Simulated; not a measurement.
## Two runs on EuHf7O16

System: EuHf7O16 (defect cell, 24 atoms in the cell, total charge −2).
Method of the first run: DFT PBE+U, scalar-relativistic, plane waves, PAW, Ueff = 6 eV on Eu f, spin-polarised.

The structure derives from a Materials Project entry. Text and figures count atoms from 1; the logs count them from 0 in places.

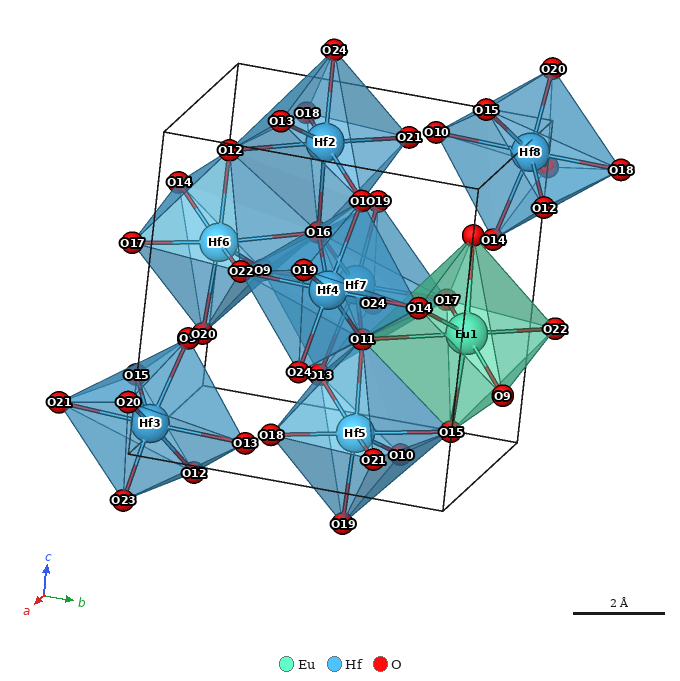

The input geometry (polyhedral view of the cell of the calculation, seen slightly off an axis; polyhedra are completed across the faces of the cell; atoms are numbered from 1 in the order of the input). An atom can appear more than once, as a periodic image.

## Input, the first run
```yaml
crystal:
  lattice:
    - [4.2677985334, 0.0, 5.2715318497]
    - [-5.1609175396, 5.2121208449, 0.0053571393]
    - [-5.1609175396, -5.2121208449, 0.0053571393]
  atoms:
    - { symbol: Eu, position: [0.7095790652, 0.9527076951, 0.4811078236], spin: 7.0 }
    - { symbol: Hf, position: [0.7111120797, 0.4454213968, 0.9854320564] }
    - { symbol: Hf, position: [0.795307877, 0.0147176839, 0.0540596649] }
    - { symbol: Hf, position: [0.7913087019, 0.5228226855, 0.5572817327] }
    - { symbol: Hf, position: [0.2894078533, 0.5524976504, 0.0114589885] }
    - { symbol: Hf, position: [0.2929939239, 0.0617710876, 0.5178879228] }
    - { symbol: Hf, position: [0.2079338552, 0.4863781218, 0.4432786048] }
    - { symbol: Hf, position: [0.2105293743, 0.9847493415, 0.9439599075] }
    - { symbol: O, position: [0.9995984621, 0.146946708, 0.3849217266] }
    - { symbol: O, position: [0.9799313228, 0.6363308651, 0.8944172198] }
    - { symbol: O, position: [0.5048603835, 0.5863589248, 0.3545024574] }
    - { symbol: O, position: [0.5279633464, 0.1123625297, 0.862315481] }
    - { symbol: O, position: [0.0176961896, 0.3645058981, 0.1016766879] }
    - { symbol: O, position: [0.0344481762, 0.8618837404, 0.6134396608] }
    - { symbol: O, position: [0.4723935326, 0.8873788202, 0.1147802111] }
    - { symbol: O, position: [0.4813554647, 0.4076236638, 0.6503889848] }
    - { symbol: O, position: [0.3259662247, 0.7988837914, 0.4772054395] }
    - { symbol: O, position: [0.3454453203, 0.3014539464, 0.9739031402] }
    - { symbol: O, position: [0.1468123568, 0.5138953231, 0.693888566] }
    - { symbol: O, position: [0.1592585123, 0.0148037599, 0.1979432971] }
    - { symbol: O, position: [0.6590569617, 0.6949367403, 0.0338684107] }
    - { symbol: O, position: [0.6414338963, 0.2124767798, 0.5283041671] }
    - { symbol: O, position: [0.8547045281, 0.9696959617, 0.8197734578] }
    - { symbol: O, position: [0.8409025916, 0.4693968847, 0.3042043909] }
  host:
    lattice:
      - [5.1609175396, 0.0, -0.0053571393]
      - [0.0, 5.2121208449, 0.0]
      - [-0.8931190063, 0.0, 5.2768889889]
    atoms:
      - { symbol: Hf, position: [0.2757348285, 0.4570612825, 0.7083732276] }
      - { symbol: Hf, position: [0.7242651715, 0.9570612825, 0.7916267724] }
      - { symbol: Hf, position: [0.7242651715, 0.5429387175, 0.2916267724] }
      - { symbol: Hf, position: [0.2757348285, 0.0429387175, 0.2083732276] }
      - { symbol: O, position: [0.4491836627, 0.7427864434, 0.9766481039] }
      - { symbol: O, position: [0.5508163373, 0.2427864434, 0.5233518961] }
      - { symbol: O, position: [0.5508163373, 0.2572135566, 0.0233518961] }
      - { symbol: O, position: [0.4491836627, 0.7572135566, 0.4766481039] }
      - { symbol: O, position: [0.0671197856, 0.3286477909, 0.3484185087] }
      - { symbol: O, position: [0.9328802144, 0.8286477909, 0.1515814913] }
      - { symbol: O, position: [0.9328802144, 0.6713522091, 0.6515814913] }
      - { symbol: O, position: [0.0671197856, 0.1713522091, 0.8484185087] }
total_charge: -2
basis:
  ecutwfc: 420
  xc_grid: 2
kpoints:
  mp_grid: { grid: [2, 2, 2], shift: [0.5, 0.5, 0.5] }
hamiltonian:
  xc: pbe
  hubbard: { sites: [{ species: Eu, l: f, u_eff: 6.0 }] }
scf:
  occupations: { method: gaussian, width: 0.02 }
  lower_state_search: "off"
output:
  forces: true
  stress: false
  eigenvalues: true
  populations: true
  hubbard: { sites: [{ species: Eu, l: f }] }
  charged_corrections:
    defect_position: [0.70837323, 0.94484984, 0.48778856]
    epsilon: [[21.7102, 0.0, 1.5794], [0.0, 19.8706, 0.0], [1.5794, 0.0, 16.4009]]
magnetization:
  spin_polarized: true
relax:
  adjacent_minimum: "off"
  f_tol: 0.03
  max_steps: 40
```

Command:
```bash
dft run input.yaml --threads 8 --pin off --max-ram 16384MiB --backend cpu --events-out ev --progress --plain --runs-dir out
```

Hardware: 8 threads of Arm Neoverse V1, 24 GiB of memory available, shared host.

## Output, shortened to warnings, some set-up lines, iterations and results (the first run)
```
Basis set: ecut = 420 eV, 5549 PW (Γ), exchange–correlation on 96×100×100 points (8 copies of the dense FFT grid, shifted against one another)
Symmetry: 1 space group operations
k-points: 4 of 8 (time reversal used)
Initial density: superposition of atomic densities (chi_scale 0.1, normalization cell, long waves kept (reshape's long-wave potential 0.28 eV rms))
[...]
SCF iter   1: F=—  HF=-127918.542183 eV  |F-HF|=—  |Δ(HF+E_count)|=         —  Δρ=2.76e-1 (↑2.76e-1 ↓1.08e-1)  dr2=5.69e2  dr2_m=2.37e1  M=0.541 μB ∫|m|=0.840 μB  β_m=0.30  …
SCF iter   2: F=—  HF=-128016.347003 eV  |F-HF|=—  |Δ(HF+E_count)|=    9.78e1  Δρ=3.53e-1 (↑2.27e-1 ↓3.53e-1)  dr2=1.01e3  dr2_m=1.26e1  M=0.610 μB ∫|m|=0.821 μB  β_m=0.30  …
SCF iter   3: F=—  HF=-127898.322523 eV  |F-HF|=—  |Δ(HF+E_count)|=    1.18e2  Δρ=1.82e-1 (↑1.82e-1 ↓1.33e-1)  dr2=1.05e1  dr2_m=6.32e1  M=7.000 μB ∫|m|=7.102 μB  β_m=1.00  …
SCF iter   4: F=—  HF=-127890.723394 eV  |F-HF|=—  |Δ(HF+E_count)|=    7.60e0  Δρ=4.39e-2 (↑4.39e-2 ↓1.89e-2)  dr2=5.03e0  dr2_m=1.59e0  M=7.000 μB ∫|m|=7.140 μB  β_m=1.00  …
SCF iter   5: F=—  HF=-127893.534415 eV  |F-HF|=—  |Δ(HF+E_count)|=    2.81e0  Δρ=1.34e-2 (↑1.34e-2 ↓9.21e-3)  dr2=1.27e0  dr2_m=5.36e-2  M=7.000 μB ∫|m|=7.137 μB  β_m=0.30  …
[... 53 lines ...]
SCF iter   2: F=—  HF=-127903.835216 eV  |F-HF|=—  |Δ(HF+E_count)|=   5.72e-8  Δρ=5.80e-6 (↑5.80e-6 ↓5.57e-6)  dr2=4.45e-7  dr2_m=1.12e-8  M=7.000 μB ∫|m|=7.128 μB  β_m=0.40  …
SCF iter   3: F=—  HF=-127903.835216 eV  |F-HF|=—  |Δ(HF+E_count)|=   1.14e-7  Δρ=3.49e-6 (↑3.49e-6 ↓3.45e-6)  dr2=1.93e-7  dr2_m=2.53e-9  M=7.000 μB ∫|m|=7.128 μB  β_m=0.68  …
SCF iter   4: F=-127903.835217 eV  HF=-127903.835217 eV  |F-HF|=1.18e-8  |Δ(HF+E_count)|=   1.20e-7  Δρ=1.69e-6 (↑1.69e-6 ↓1.26e-6)  dr2=2.00e-8  dr2_m=8.20e-10  M=7.000 μB …
SCF 7 converged in 4 iterations: F = -127903.835217 eV  dr2 = 2.00e-8
relax step   7: F+E_penalty+E_count = -127903.83521656 eV  Δ(F+E_penalty+E_count) = -5.589e-7 eV  max|allowed force component| = 2.290e-2 eV/Å  Δτ_max = 0.0000 Å  (4 SCF …
SCF converged after 4 iterations
Magnetization: 7.0000 μB (152.0000 up, 145.0000 down)
Absolute magnetization: 7.1289 μB (∫|ρ↑−ρ↓|, with the PAW one-centre terms)
Spin contamination: 0.0070 ħ² per cell (⟨S²⟩ above its minimum at these occupations)
Per-site moments (μB) at R_I (Å): [(6.583723724464716, 0.9432430200298663), (0.00067560426104962, 0.8491711387523314), (0.003077410934166361, 0.8033841482933234), (0.0031762314819316763, 0.8151556772994113), (0.0017500324294169962, 0.842973150023264), (0.003111515903449115, 0.8353906577202751), …
Free energy (F): -127903.835217 eV
Harris-Foulkes:  -127903.835217 eV  (|F-HF|=1.18e-8)
Internal energy: -127903.835217 eV  (E = F + TS)
E sigma→0 (E₀):  -127903.835217 eV
Fermi energy:    16.832379 eV
--- Per-component energies (eV) ---
  E_band       = 25.734812
  E_kinetic    = 6166.695679
  E_local      = -46746.611803  (includes V_loc(G=0)·N_el)
  E_nonlocal   = -7448.721044
  E_hartree    = 21262.677190
  E_xc         = -3487.206160
  E_vxc        = -3611.337597  (∫ρ·V_xc dr)
  E_hubbard    = 0.301063  (on-site DFT+U / exact-exchange correction)
  E_vhub       = -20.311018  (the Hubbard potential's part of the band-sum identity)
  E_paw        = -57420.118392  (= ΣΔE_a)
  E_vpaw       = 9160.631805  (= ΣTr[D̂ρ^β])
  E_aug_tail   = 0.039806  (compensation charges beyond the density's cutoff)
  E_ewald      = -40230.891555
  E_smearing   = -0.000000  (= −TS)
  E_closure    = 0.000000  (closes the sum)
  E_deformation_potential = -45.640319  (in the stress; not in F)
  Σ components = -127903.835217   (vs F -127903.835217, Δ=0.00e0)
--- Forces (eV/Å), atoms counted from 1 ---
  atom   1  Eu    -0.02289995    -0.01410368     0.00807214
  atom   2  Hf     0.00223298     0.00739404    -0.00067485
  atom   3  Hf     0.01687374     0.01911186    -0.00655029
  atom   4  Hf    -0.00875280     0.00400735    -0.00148248
[...]
```

For the second run the input was changed thus:
```diff
-    - { symbol: Eu, position: [0.7095790652, 0.9527076951, 0.4811078236], spin: 7.0 }
+    - { symbol: Eu, position: [0.7095790652, 0.9527076951, 0.4811078236], spin: 6.0 }
-total_charge: -2
+total_charge: -1
+checkpoint:
+  read: start.run
+  write: ck
+  compress: false
+  write_wavefunctions: false
+  write_every: 100000
```

Predict how the results change.

The total energies belong to different systems, so their difference says nothing on which is more stable or more accurate. The gap on the mesh goes from 1.98 to 2.29 eV. The net moment of the cell goes from 7.00 to 6.00 μB. A charged cell is computed with a uniform neutralising background, so its energy and pressure depend on the cell and aren't those of a real crystal.

## Output, shortened to warnings, some set-up lines, iterations and results (the second run)
```
Basis set: ecut = 420 eV, 5549 PW (Γ), exchange–correlation on 96×100×100 points (8 copies of the dense FFT grid, shifted against one another)
Symmetry: 1 space group operations
k-points: 4 of 8 (time reversal used)
Initial density: read from a saved state, or passed on in memory by an earlier SCF of this step, an earlier step, the calling program or the single point that the run made first
[...]
SCF iter   1: F=—  HF=-127919.745034 eV  |F-HF|=—  |Δ(HF+E_count)|=         —  Δρ=2.72e-3 (↑2.72e-3 ↓2.70e-3)  dr2=5.00e-2  dr2_m=6.04e-5  M=6.000 μB ∫|m|=6.168 μB  β_m=0.30  …
SCF iter   2: F=—  HF=-127919.735401 eV  |F-HF|=—  |Δ(HF+E_count)|=   9.63e-3  Δρ=1.69e-3 (↑1.69e-3 ↓1.68e-3)  dr2=1.64e-2  dr2_m=2.35e-5  M=6.000 μB ∫|m|=6.166 μB  β_m=0.48  …
SCF iter   3: F=—  HF=-127919.731406 eV  |F-HF|=—  |Δ(HF+E_count)|=   4.00e-3  Δρ=5.35e-4 (↑5.35e-4 ↓5.34e-4)  dr2=1.90e-3  dr2_m=3.98e-6  M=6.000 μB ∫|m|=6.166 μB  β_m=0.61  …
SCF iter   4: F=—  HF=-127919.731347 eV  |F-HF|=—  |Δ(HF+E_count)|=   5.91e-5  Δρ=1.25e-4 (↑1.25e-4 ↓1.23e-4)  dr2=1.74e-4  dr2_m=3.39e-7  M=6.000 μB ∫|m|=6.165 μB  β_m=0.62  …
SCF iter   5: F=—  HF=-127919.731387 eV  |F-HF|=—  |Δ(HF+E_count)|=   4.03e-5  Δρ=7.01e-5 (↑7.01e-5 ↓6.84e-5)  dr2=5.11e-5  dr2_m=1.96e-7  M=6.000 μB ∫|m|=6.165 μB  β_m=0.74  …
[... 60 lines ...]
SCF iter  12: F=—  HF=-127919.802146 eV  |F-HF|=—  |Δ(HF+E_count)|=   1.46e-6  Δρ=2.68e-6 (↑2.68e-6 ↓1.08e-6)  dr2=8.01e-9  dr2_m=4.93e-9  M=6.000 μB ∫|m|=6.161 μB  β_m=1.00  …
SCF iter  13: F=—  HF=-127919.802148 eV  |F-HF|=—  |Δ(HF+E_count)|=   2.27e-6  Δρ=3.45e-6 (↑3.45e-6 ↓2.53e-6)  dr2=6.21e-8  dr2_m=3.86e-9  M=6.000 μB ∫|m|=6.161 μB  β_m=0.46  …
SCF iter  14: F=-127919.802151 eV  HF=-127919.802151 eV  |F-HF|=7.70e-8  |Δ(HF+E_count)|=   3.07e-6  Δρ=1.74e-6 (↑1.74e-6 ↓8.58e-7)  dr2=1.03e-8  dr2_m=1.88e-9  M=6.000 μB …
SCF 5 converged in 14 iterations: F = -127919.802151 eV  dr2 = 1.03e-8
relax step   5: F+E_penalty+E_count = -127919.80215115 eV  Δ(F+E_penalty+E_count) = -1.195e-3 eV  max|allowed force component| = 7.024e-3 eV/Å  Δτ_max = 0.0080 Å  (14 SCF …
SCF converged after 14 iterations
Magnetization: 6.0000 μB (151.0000 up, 145.0000 down)
Absolute magnetization: 6.1618 μB (∫|ρ↑−ρ↓|, with the PAW one-centre terms)
Spin contamination: 0.0143 ħ² per cell (⟨S²⟩ above its minimum at these occupations)
Per-site moments (μB) at R_I (Å): [(5.808665442045548, 0.9092901066004174), (3.090904531841665e-5, 0.8513748121780318), (-0.00011507345796124725, 0.8172557869169057), (9.386308840162712e-5, 0.8238622492847829), (6.805127262970603e-5, 0.8413114253426531), (-0.00010475116042881067, …
Free energy (F): -127919.802151 eV
Harris-Foulkes:  -127919.802151 eV  (|F-HF|=7.70e-8)
Internal energy: -127919.802151 eV  (E = F + TS)
E sigma→0 (E₀):  -127919.802151 eV
Fermi energy:    14.703266 eV
--- Per-component energies (eV) ---
  E_band       = -27.497176
  E_kinetic    = 6159.627472
  E_local      = -46560.448912  (includes V_loc(G=0)·N_el)
  E_nonlocal   = -7504.763049
  E_hartree    = 21148.786246
  E_xc         = -3485.398078
  E_vxc        = -3608.483645  (∫ρ·V_xc dr)
  E_hubbard    = 0.490267  (on-site DFT+U / exact-exchange correction)
  E_vhub       = -17.360014  (the Hubbard potential's part of the band-sum identity)
  E_paw        = -57387.943835  (= ΣΔE_a)
  E_vpaw       = 9206.323700  (= ΣTr[D̂ρ^β])
  E_aug_tail   = 0.039812  (compensation charges beyond the density's cutoff)
  E_ewald      = -40290.192075
  E_smearing   = -0.000000  (= −TS)
  E_closure    = 0.000000  (closes the sum)
  E_deformation_potential = -22.820160  (in the stress; not in F)
  Σ components = -127919.802151   (vs F -127919.802151, Δ=0.00e0)
--- Forces (eV/Å), atoms counted from 1 ---
  atom   1  Eu     0.00209263     0.00702551     0.00234723
  atom   2  Hf    -0.00026415     0.00043742    -0.00063730
  atom   3  Hf    -0.00023565     0.00094393     0.00197256
  atom   4  Hf     0.00349735     0.00260793     0.00177164
[...]
```

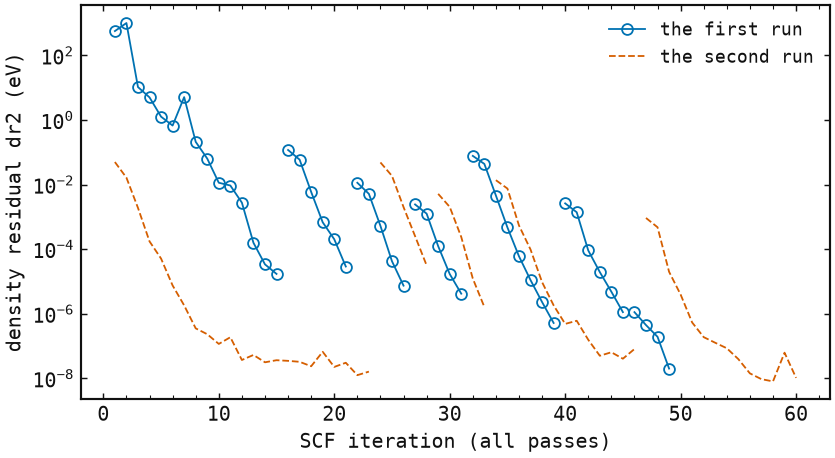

Convergence of the two runs: density residual dr2 against the SCF iteration. A break in a curve parts two SCF passes. The first run takes 49 iterations in all, and the second run takes 60.

## The two runs side by side

| quantity | the first run | the second run |
| --- | --- | --- |
| outcome | converged | converged |
| free energy per atom (eV) | −5329.3265 | −5329.9918 |
| gap on the mesh (eV) | 1.98 | 2.29 |
| net moment of the cell (μB) | 7.00 | 6.00 |
| absolute moment of the cell (μB) | 7.13 | 6.16 |
| largest force (eV/Å) | 0.028 | 0.009 |
| irreducible k-points | 4 | 4 |
| wall time (shared host) | 78 s | 1.7 min |

For both runs: The electronic state found may not be the lowest one. The cell is charged and computed with a neutralising background, so its energy and pressure depend on the cell and aren't those of a real crystal. DFT+U on an f shell has many self-consistent states, and spin–orbit coupling is left out here.
